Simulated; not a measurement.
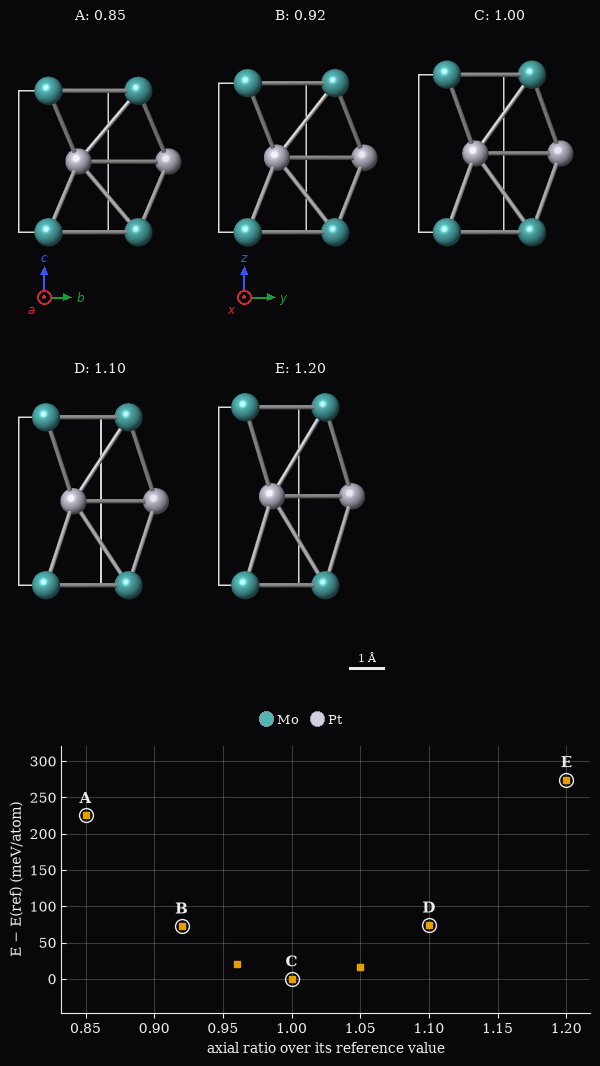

A scan of solid MoPt (P-6m2): the ratio of the cell's length along z to its lengths across, counted as 1 for the reference, is changed at fixed volume (a c/a path), with the atoms kept at their fractional coordinates. x, y and z are the Cartesian axes of the input. The lettered frames are marked on the plot. The picture is a ball-and-stick view of the cell of the calculation, repeated 2 × 2 × 1 with one cell outlined, seen along the a axis.

Computed with an electronic-structure code, DFT PBE, scalar-relativistic, plane waves, PAW. Set-up: plane-wave cutoff 420 eV; k-point mesh 21 × 21 × 12; occupations gaussian; smearing width 0.15 eV; no spin polarisation. Energies (free energies at the smearing named) are counted from the cell as listed in its source, which wasn't relaxed.

> Read off the main features of the energy profile.

Of the computed points the lowest is at the relative ratio 1.00, 0.0 meV/atom. At the ends of the scan the energy is 225.2 meV/atom (0.85) and 274.6 meV/atom (1.20). The unrelaxed reference is under a pressure of −1.8 GPa. The distortion keeps the space group P-6m2. At the relative ratio 1.20 the cell of the drawing goes a 2.821 → 2.655 Å, b 2.821 → 2.655 Å, c 4.527 → 5.112 Å.

The computed points:

| axial ratio over its reference value | E − E(ref) (meV/atom) |
| --- | --- |
| 0.85 | 225.2 |
| 0.92 | 72.9 |
| 0.96 | 21.0 |
| 1.00 | 0.0 |
| 1.05 | 16.8 |
| 1.10 | 74.2 |
| 1.20 | 274.6 |

Time and hardware: 7 of the runs behind this (PBE single point; inputs of 2 atoms) needed 12 to 14 s of wall time each (median 13 s), on one thread (processor not recorded). The program was a development build.
